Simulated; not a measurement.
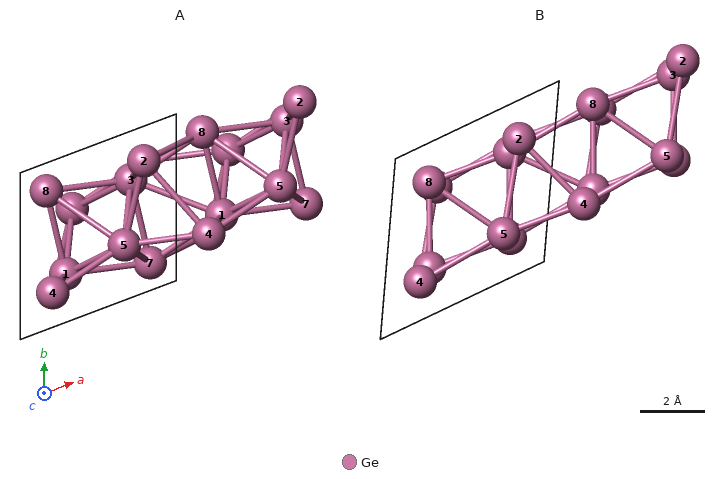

Two geometries of solid Ge (set up in Cmce), drawn at one scale. One is the start of a relaxation, the other its converged end. A ball-and-stick model of the cell of the calculation, repeated 2 × 1 × 1 with one cell outlined, seen along the c axis.

Level of theory: DFT PBEsol, scalar-relativistic, plane waves, PAW. Set-up: plane-wave cutoff 420 eV; k-point mesh 8 × 8 × 6; occupations gaussian; smearing width 0.1 eV; no spin polarisation; cell and atoms relaxed; force threshold 0.005 eV/Å; at most 80 steps.

Q: Which of the two is the end point?

A: Structure B is the relaxed one. Over 24 accepted moves (29 points after the start) the energy falls by 76.5 meV per atom. Largest force component: 0.083 eV/Å at the start, 0.001 eV/Å at the end. The pressure goes from −0.32 to −0.01 GPa. The line search rejected the trial steps at points 9, 18, 19 of the run, counted from 0. At 2 points the geometry stayed and the basis and grid were re-selected for the new cell (energy shift of 2.2 meV per atom at most each time). The largest moves relative to the cell, 0.89 Å, are those of Ge atoms. Cell: a = b 5.273 → 5.734 Å (+8.7 %), c 5.750 → 5.187 Å (−9.8 %), γ 69.3° → 59.8°. Volume −1.5 %. Some distances before and after: Ge–Ge 4.382 → 3.111 Å, Ge–Ge 2.852 → 3.654 Å, Ge–Ge 3.180 → 3.859 Å, Ge–Ge 3.040 → 2.606 Å. Bond angles that change, for instance: Ge–Ge–Ge 101.1° → 70.0°, Ge–Ge–Ge 78.9° → 110.0°, Ge–Ge–Ge 117.8° → 99.4°. The space group (tolerance 0.01 Å) goes from Cmce (No. 64) to Fmmm (No. 69). The run took 3.3 min on 4 threads of AMD EPYC 9R14 (Zen 4) (shared host), peak memory 1.1 GiB.
